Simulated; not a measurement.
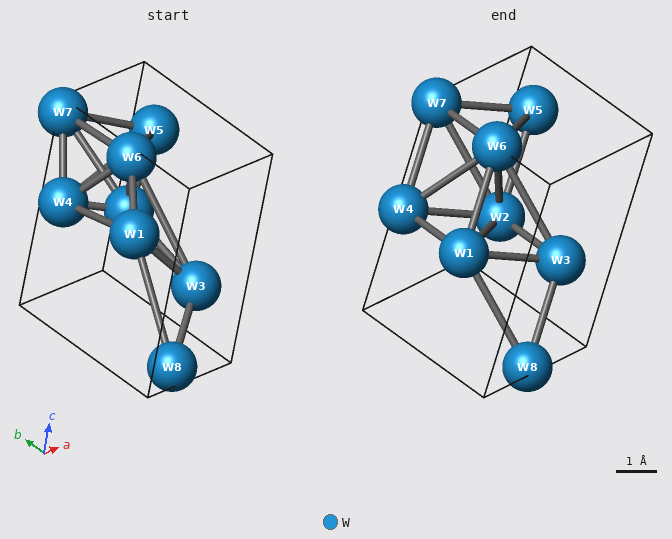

The structure of a crystal of W (set up in P1) before (left) and after (right) a relaxation, at one scale.

A ball-and-stick model of the cell of the calculation, reduced to other axes, seen from a free direction. Lengths and directions refer to the drawn axes.

Case: all atoms moved at random, sigma 0.4 Å for each component; relaxed back.

Computed with DFT PBE, scalar-relativistic, plane waves, PAW.

Input
```yaml
crystal:
  lattice:
    - [0.0, 4.0370062299, -4.0370062299]
    - [4.0370062299, 4.0370062299, 0.0]
    - [4.0370062299, 0.0, -4.0370062299]
  atoms:
    - { symbol: W, position: [0.328582217, 0.0088575137, 0.6325046206] }
    - { symbol: W, position: [0.5848603, 0.4533881173, 0.574294796] }
    - { symbol: W, position: [0.0811285697, 0.0037730217, 0.4168481491] }
    - { symbol: W, position: [-0.1186773005, 0.5094652196, 0.5332127474] }
    - { symbol: W, position: [0.6136827467, -0.0952919635, -0.0827003053] }
    - { symbol: W, position: [0.4723329181, 0.5282073968, -0.0674004943] }
    - { symbol: W, position: [-0.0122948577, 0.0478715388, -0.0770995743] }
    - { symbol: W, position: [0.0503854066, 0.5437291557, 0.0703400608] }
basis:
  ecutwfc: 420
kpoints:
  mp_grid: { grid: [8, 8, 8] }
hamiltonian:
  xc: pbe
scf:
  occupations: { method: gaussian, width: 0.15 }
output:
  forces: true
  stress: true
  eigenvalues: true
relax:
  adjacent_minimum: "off"
  f_tol: 0.01
  max_steps: 80
  cell: { stress_tol: 0.1 }
```

Command:
```bash
dft run input.yaml --threads 2 --pin off --max-ram 5120MiB --backend cpu --events-out ev --progress --plain --runs-dir out
```

**Summarise the run.**

The largest moves relative to the cell, 0.82 Å, are those of W1 and W8. W1 goes roughly along [−1 3 −3]. Cell: a 5.709 → 5.923 Å (+3.7 %), b 5.709 → 5.390 Å (−5.6 %), c 5.709 → 6.028 Å (+5.6 %), α 60.0° → 63.4°, β 60.0° → 52.4°, γ 60.0° → 62.9°. Volume +0.2 %. Some distances before and after: W1–W8 3.071 → 4.684 Å, W1–W7 1.815 → 3.014 Å, W1–W5 3.807 → 2.723 Å, W2–W7 4.383 → 3.325 Å. Near contacts open: W1–W8 (3.07 → 4.68 Å). The space group (tolerance 0.01 Å) goes from P1 (No. 1) to Fddd (No. 70). After 11 accepted moves (13 points after the start) the energy has fallen by 4252 meV per atom. Largest force component: 39 eV/Å at the start, 0.0012 eV/Å at the end. Pressure: 118.07 GPa at the start and 0.01 GPa at the end. At 2 points the geometry stayed and the basis and grid were re-selected for the new cell (energy shift of 1.0 meV per atom at most each time). Cost: 7.5 min on 2 threads of AMD EPYC 9R45 96-Core Processor (Zen 5), on a shared host, peak memory 1.8 GiB.
